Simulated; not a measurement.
## Run report: ZnS, band-structure calculation

System: ZnS (P6₃mc, 4 atoms in the cell).
Method: DFT, r2SCAN, plane waves, PAW, no spin polarisation.

The structure derives from an entry of the Crystallography Open Database. The geometry comes from this level: r2SCAN. Figures and captions count atoms from 1; the log counts them from 0 in places.

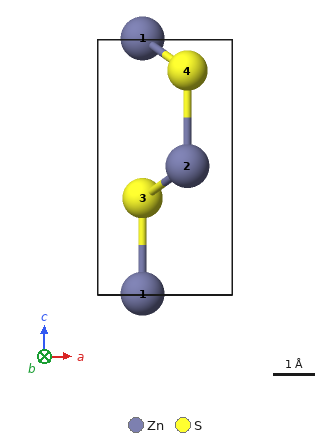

Fig. 1: The input geometry (ball-and-stick view of the cell of the calculation, along the b axis; atoms are numbered from 1 in the order of the input). Near neighbours in the crystal (not all of them lie inside the picture): Zn has 4 S at 2.33 to 2.34 Å; S has 4 Zn at 2.33 to 2.34 Å.

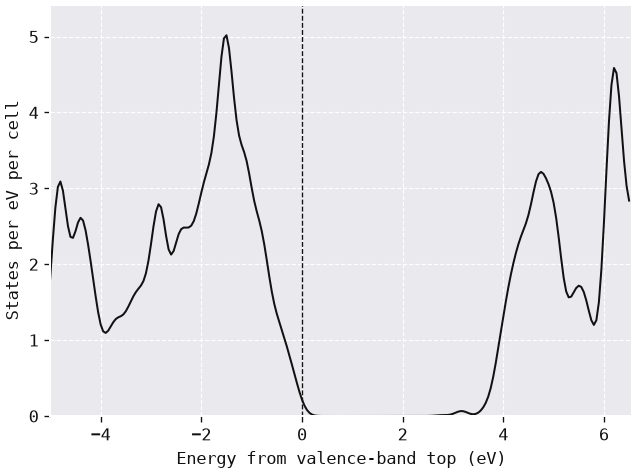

Fig. 2: Density of states (the curve is built from the levels of the k mesh with Gaussians 0.3 eV wide, which also blur the band edges), with energies from the valence-band top. There is a gap of 2.78 eV on the k-point mesh. Small ripples come from the finite k-point mesh.

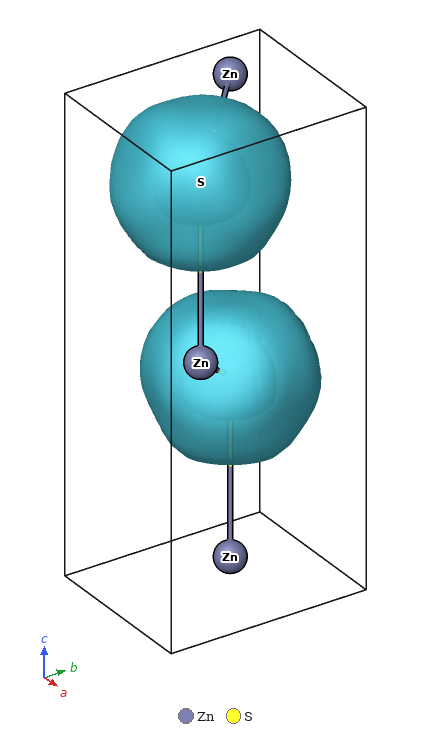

Fig. 3: Isosurface of the ELF at 0.75 (cyan), seen slightly off an axis. Only the valence region is drawn (cores and ρ < 0.01 e/Å³ removed). Sticks mark near contacts. The outline is the cell set on symmetry axes. Values along some short contacts: Zn–S (2.33 Å): the ELF is about 0.60 at the midpoint. The fields are those of the smooth PAW valence density.

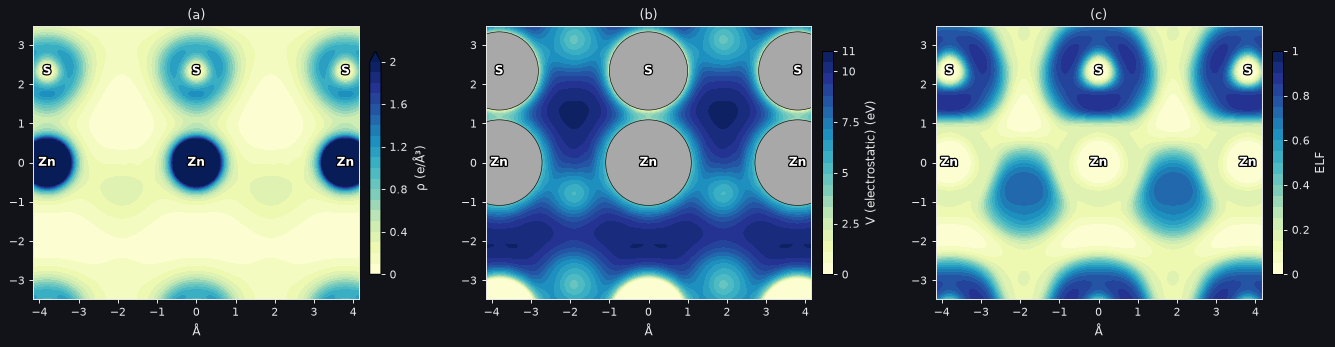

Fig. 4: (a) valence charge density (pseudo); (b) electrostatic potential energy of an electron; (c) electron localisation function on the (010) plane of the conventional cell. Grey discs, where drawn, cover atomic cores. The section cuts through Zn and S sites. Zn–S (2.34 Å): the density is about 0.49 e/Å³ at the midpoint; the ELF is about 0.60 at the midpoint. Away from the nuclei the density in this plane falls to 0.03 e/Å³ at its lowest. Outside the cores the potential energy rises away from the atoms and is highest about 2.2 Å from the nearest atoms; outside the discs it spans about 10 eV, and its zero is arbitrary.

The input and output of the run follow.

## Input
```yaml
crystal:
  lattice:
    - [3.8054275129, 0.0, 0.0]
    - [-1.9027137565, 3.2955968985, 0.0]
    - [0.0, 0.0, 6.2440175566]
  atoms:
    - { symbol: Zn, position: [0.3333333333, 0.6666666667, 0.0053397759] }
    - { symbol: Zn, position: [0.6666666667, 0.3333333333, 0.5053397759] }
    - { symbol: S, position: [0.3333333333, 0.6666666667, 0.3796602241] }
    - { symbol: S, position: [0.6666666667, 0.3333333333, 0.8796602241] }
kpoints:
  mp_grid: { grid: [12, 12, 4] }
  band_path:
    path:
      - [0.0, 0.0, 0.0]
      - [0.5, 0.0, 0.0]
      - [0.3333333333, 0.3333333333, 0.0]
      - [0.0, 0.0, 0.5]
      - [0.5, 0.0, 0.5]
      - [0.3333333333, 0.3333333333, 0.5]
    npoints: 1
hamiltonian:
  xc: r2scan
scf:
  occupations: { method: fixed }
  n_extra_bands: 5
output:
  forces: true
  stress: true
  eigenvalues: true
  write_density: true
  write_potential: true
  elf: true
  volumetric_format: npy
```

Run as:
```bash
dft run input.yaml --threads 2 --pin off --max-ram 2211MiB --backend cpu --events-out ev --progress --plain --runs-dir out
```

## What the program printed
```
scf.n_extra_bands = 5 over 18 filled bands (N_el = 36.0): the run solves 23 bands
Engine: dft, x86_64-unknown-linux-gnu
Pseudopotentials: kind: paw
Pseudopotential: Zn, paw, valence charge 12, recommended cutoff 500 eV (meta_gga), Zn.paw
Pseudopotential: S, paw, valence charge 6, recommended cutoff 500 eV (meta_gga), S.paw
Functional definition: r2SCAN
  parameter k0 = 0.174
  parameter k1 = 0.065
  parameter a1 = 4.9479
  exchange = r2scan_x(k0 = k0, k1 = k1, a1 = a1)
  correlation = r2scan_c
Crystal: 4 atoms, lattice volume = 78.307 Å³
Basis set: ecut = 500 eV, 1973 PW (Γ), exchange–correlation on 120×120×192 points (64 copies of the dense FFT grid, shifted against one another)
Bands: 23, of which v1, the nominal top of the filled ones, is band 18 counted from 1 (17 counted from 0)
Symmetry: 12 space group operations
Space group: P63mc (ITA 186), of the structure as read, at distance tolerance 4.3e-5 Å
k-points: 57 of 576 (time reversal used)
Non-local potential: Zn, projectors of the file, l = 0: 2, l = 1: 2, l = 2: 3, l = 3: 1
Non-local potential: S, projectors of the file, l = 0: 2, l = 1: 2, l = 2: 2
PAW form: soft (Blöchl's): semilocal exchange-correlation on the pseudo side does not see the compensation charge
PAW frozen core: Zn, regenerated for the run's functional (the file was generated under x = pbe(κ = 0.804, μ = 0.2195149727645171), c = pbe(β = 0.06672455060314922))
PAW frozen core: S, regenerated for the run's functional (the file was generated under x = pbe(κ = 0.804, μ = 0.2195149727645171), c = pbe(β = 0.06672455060314922))
PAW one-centre angular grid: Zn, 590 points (default); XC on 261 of its mesh's 2673 points in the sphere
PAW one-centre angular grid: S, 302 points (default); XC on 160 Gauss nodes
Initial density: superposition of atomic densities (neutral atoms: chi_scale 0, normalization atom), corrected by the library's trained network
Initial wavefunctions: pseudopotential atomic-orbital guess
Functional: x = r2scan, c = r2scan; τ floored in thin density (d = 2e-4 eV/Å³)
SCF iter   1: F=—  HF=-8466.894008 eV  |F-HF|=—  |Δ(HF+E_count)|=         —  Δρ=1.55e-2  dr2=9.32e-2  dr2_τ=1.34e-2  ethr=1.77e-3  ⟨swp⟩=4.8  Hψ=5599  notcnv=0  defer=162
preconditioner: auto → Resta (q_TF=auto, 2.397 Å⁻¹)  ε∞=5.5  [insulator: Δε(μ)=2.764 eV  Ē_g=11.885 eV  n_scr=22 (ndim 8)  ℏωp=25.2 eV  f_vac=0.037  ε∞_Penn≈5.5]
SCF iter   2: F=—  HF=-8466.894282 eV  |F-HF|=—  |Δ(HF+E_count)|=   2.73e-4  Δρ=2.40e-3  dr2=2.73e-3  dr2_τ=5.25e-4  ethr=2.59e-4  ⟨swp⟩=2.2  Hψ=2810  notcnv=0  defer=166
SCF iter   3: F=—  HF=-8466.891027 eV  |F-HF|=—  |Δ(HF+E_count)|=   3.26e-3  Δρ=3.27e-3  dr2=3.87e-3  dr2_τ=2.82e-5  ethr=7.58e-6  ⟨swp⟩=2.3  Hψ=2305  notcnv=0  defer=169
SCF iter   4: F=—  HF=-8466.890735 eV  |F-HF|=—  |Δ(HF+E_count)|=   2.91e-4  Δρ=6.78e-4  dr2=1.92e-4  dr2_τ=6.85e-6  ethr=7.58e-6  ⟨swp⟩=3.0  Hψ=2194  notcnv=0  defer=169
SCF iter   5: F=—  HF=-8466.890767 eV  |F-HF|=—  |Δ(HF+E_count)|=   3.20e-5  Δρ=1.57e-4  dr2=1.50e-5  dr2_τ=4.69e-7  ethr=5.33e-7  ⟨swp⟩=2.0  Hψ=2277  notcnv=0  defer=57
SCF iter   6: F=—  HF=-8466.890773 eV  |F-HF|=—  |Δ(HF+E_count)|=   5.83e-6  Δρ=4.35e-5  dr2=9.07e-7  dr2_τ=4.89e-9  ethr=4.17e-8  ⟨swp⟩=2.0  Hψ=2280  notcnv=0  defer=57
SCF iter   7: F=-8466.890774 eV  HF=-8466.890774 eV  |F-HF|=1.13e-8  |Δ(HF+E_count)|=   4.01e-7  Δρ=5.39e-6  dr2=2.28e-8  dr2_τ=4.60e-10  ethr=2.78e-10  ⟨swp⟩=13.3  Hψ=11377  notcnv=0
SCF 1 converged in 7 iterations: F = -8466.890774 eV  dr2 = 2.28e-8
  greatest PAW one-centre occupation: 0.983 electrons in one spin orbital (limit 2), on the Zn atom at site 1 (counted from 0), in its partial waves of l = 2
NSCF: frozen V_eff on 6 k-points
SCF converged after 7 iterations
Free energy (F): -8466.890774 eV
Harris-Foulkes:  -8466.890774 eV  (|F-HF|=1.13e-8)
Internal energy: -8466.890774 eV  (E = F + TS)
E sigma→0 (E₀):  -8466.890774 eV
Fermi energy:    5.628825 eV
--- Per-component energies (eV) ---
  E_band       = -2.392646
  E_kinetic    = 475.189012
  E_local      = -4089.239617  (includes V_loc(G=0)·N_el)
  E_nonlocal   = 1293.304806
  E_hartree    = 1716.171133
  E_xc         = -431.599394
  E_vxc        = -296.475538  (∫ρ·V_xc dr)
  E_paw        = -4919.919179  (= ΣΔE_a)
  E_vpaw       = -832.176258  (= ΣTr[D̂ρ^β])
  E_aug_tail   = -0.000119  (compensation charges beyond the density's cutoff)
  E_vtau       = 14.660349  (kinetic-family band-sum trace: ∫τ·v_τ [+ j·A + Jᵃ·Aᵃ] dr)
  E_ewald      = -2510.212644
  E_core_change = -0.584771  (= ΣΔE_core)
  E_smearing   = -0.000000  (= −TS)
  E_closure    = 0.000000  (closes the sum)
  Σ components = -8466.890774   (vs F -8466.890774, Δ=0.00e0)
--- Forces (eV/Å), atoms counted from 1 ---
  atom   1  Zn     0.00000000     0.00000000     0.00276569
  atom   2  Zn    -0.00000000    -0.00000000     0.00276569
  atom   3  S      0.00000000     0.00000000    -0.00278755
  atom   4  S      0.00000000    -0.00000000    -0.00278755
  max |Σ_I F_I| component: 4.37e-5 eV/Å
--- Stress (GPa, compression-positive) ---
        0.043305      -0.000000       0.000000
       -0.000000       0.043305       0.000000
        0.000000       0.000000       0.031173
  P = ⅓ Tr σ = 0.0393 GPa (0.393 kbar)
--- Band table (eV; the first three rows and the last of 57) ---
  k-point 0: bands = ["-8.1296", "-7.1655", "-0.9057", "-0.8913", "-0.8913", "-0.8010", "-0.8010", "-0.4022", "-0.4022", "-0.3244", "-0.3244", "-0.1695", "0.1557", "4.7070", "4.7070", "5.5442", "5.6288", "5.6288", "8.4096", "9.2393", "12.4010", "12.4010", "12.6680"]
  k-point 1: bands = ["-8.0073", "-7.3296", "-0.9102", "-0.8817", "-0.8817", "-0.8182", "-0.8182", "-0.6478", "-0.3881", "-0.3881", "-0.3329", "-0.3329", "1.1539", "4.4723", "4.8325", "4.8325", "5.4830", "5.4830", "9.2806", "9.4001", "12.3599", "12.4923", "12.4923"]
  k-point 2: bands = ["-7.6890", "-7.6890", "-0.8724", "-0.8724", "-0.8537", "-0.8537", "-0.8537", "-0.8537", "-0.3577", "-0.3577", "-0.3577", "-0.3577", "2.7301", "2.7301", "5.1477", "5.1477", "5.1477", "5.1477", "9.7303", "9.7303", "12.8555", "12.8555", "12.8555"]
  k-point 56: bands = ["-6.9092", "-6.9092", "-0.7496", "-0.7496", "-0.7164", "-0.7164", "-0.4852", "-0.4852", "-0.4023", "-0.4023", "-0.0247", "-0.0247", "0.7992", "0.7992", "2.4926", "2.4926", "4.2260", "4.2260", "10.6096", "10.6096", "12.3138", "12.3138", "13.5728"]
```

## File bands.tsv
```
# k_distance	band_0	band_1	band_2	band_3	band_4	band_5	band_6	band_7	band_8	band_9	band_10	band_11	band_12	band_13	band_14	band_15	band_16	band_17	band_18	band_19	band_20	band_21	band_22
# fermi_ev = 5.628825
# lock_threshold_ev = 1e-6
# [0, 0, 0] at k_distance = 0.000000
# [0.5, 0, 0] at k_distance = 0.953270
# [0.3333333333, 0.3333333333, 0] at k_distance = 1.503640
# [0, 0, 0.5] at k_distance = 2.713920
# [0.5, 0, 0.5] at k_distance = 3.667190
# [0.3333333333, 0.3333333333, 0.5] at k_distance = 4.217560
# levels_relative_to = fermi_ev
# free_energy_ev = -8466.890774
# largest_residual_norms_ev = 1.047e-3 1.171e-3 9.078e-4 1.233e-3 6.104e-4 1.439e-3 1.651e-3 1.918e-3 6.867e-4 7.232e-4 1.062e-3 1.168e-3 1.168e-3 1.866e-3 9.288e-4 1.562e-3 1.178e-3 1.833e-3 1.716e-3 2.036e-3 1.153e-3 1.324e-3 1.273e-3
0.000000	-13.758438	-12.794286	-6.534498	-6.520083	-6.520083	-6.429810	-6.429810	-6.031066	-6.031066	-5.953247	-5.953247	-5.798313	-5.473112	-0.921778	-0.921778	-0.084596	0.000000	0.000000	2.780780	3.610466	6.772209	6.772209	7.039147
0.953270	-12.804364	-12.470617	-6.502399	-6.406408	-6.268610	-6.245788	-6.200448	-6.127531	-5.965178	-5.914452	-5.842834	-5.822264	-4.915173	-4.186401	-3.358011	-2.313363	-1.728210	-0.914321	4.037467	4.763505	5.440437	7.343743	7.971896
1.503640	-12.553269	-12.553269	-6.493541	-6.293713	-6.293713	-6.165336	-6.071726	-6.071726	-6.022129	-6.000009	-5.760731	-5.760731	-4.370364	-4.370364	-3.967562	-2.385694	-2.385694	-2.149044	4.537859	6.461172	6.461172	8.250119	8.509814
2.713920	-13.317806	-13.317806	-6.501237	-6.501237	-6.482549	-6.482549	-6.482549	-6.482549	-5.986530	-5.986530	-5.986530	-5.986530	-2.898729	-2.898729	-0.481117	-0.481117	-0.481117	-0.481117	4.101477	4.101477	7.226626	7.226626	7.226626
3.667190	-12.628706	-12.628706	-6.504744	-6.504744	-6.305909	-6.305909	-6.181372	-6.181372	-5.949557	-5.949557	-5.780720	-5.780720	-4.961982	-4.961982	-1.682741	-1.682741	-1.664968	-1.664968	3.955132	3.955132	5.640791	5.640791	9.330998
4.217560	-12.537991	-12.537991	-6.378436	-6.378436	-6.345265	-6.345265	-6.113994	-6.113994	-6.031117	-6.031117	-5.653476	-5.653476	-4.829579	-4.829579	-3.136217	-3.136217	-1.402778	-1.402778	4.980767	4.980767	6.684974	6.684974	7.944008
```

## Summary

| quantity | value |
| --- | --- |
| outcome | converged |
| space group (tolerance 0.01 Å) | P6₃mc (186) |
| electrons treated | 36 |
| free energy | −8466.8908 eV |
| Fermi energy | 5.629 eV |
| gap on the k-point mesh | 2.78 eV |
| pressure | 0.04 GPa |
| largest force (length of the vector) | 0.003 eV/Å |
| hardware | 2 threads of an x86-64 CPU, shared host |
| wall time | 7.2 s (CPU time 14 s) |
| peak memory | 0.59 GiB |
